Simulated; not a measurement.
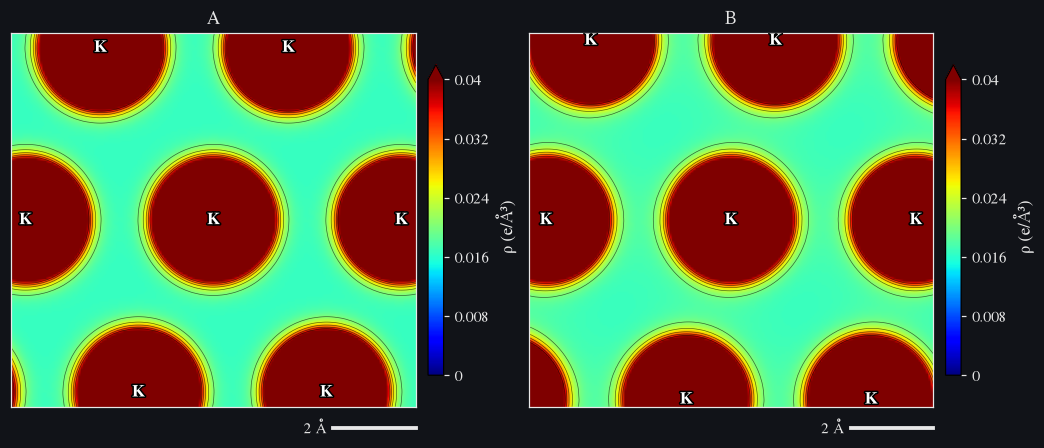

K. The valence electron density of two cells that differ in size and shape, on the (11̄0) plane of each (indices in the axes of the calculation cell), at one length scale and on one colour scale: A has 71.6 Å³ an atom and B 68.0.

Space group I4/mmm; computed without spin polarisation.

The calculation used DFT PBEsol, scalar-relativistic, plane waves, PAW.

In a PAW calculation such maps are meaningful between the atoms, not at the nuclei.

The larger cell:

```xyz
1
Lattice="-2.6835 2.6835 2.4871 2.6835 -2.6835 2.4871 2.6835 2.6835 -2.4871" Properties=species:S:1:pos:R:3 pbc="T T T"
K     0.0000    0.0000    0.0000
```

The smaller cell: a = 4.464 Å, b = 4.464 Å, c = 4.464 Å, α = 112.28°, β = 112.28°, γ = 103.98°.

What does the compression do to the bonding and the properties?

From the larger cell to the smaller, the shortest K–K contact goes from 4.54 to 4.46 Å, and the density at its midpoint from 0.02 to 0.02 e/Å³; the pressure goes from 0.0 to 0.2 GPa.

Cost: of two timed runs behind this (PBEsol single point), the shorter took 8 s of wall time and the longer 8.5 s, on one thread of Arm Neoverse V2. The hosts were shared, so the times are rough. The program was a development build.
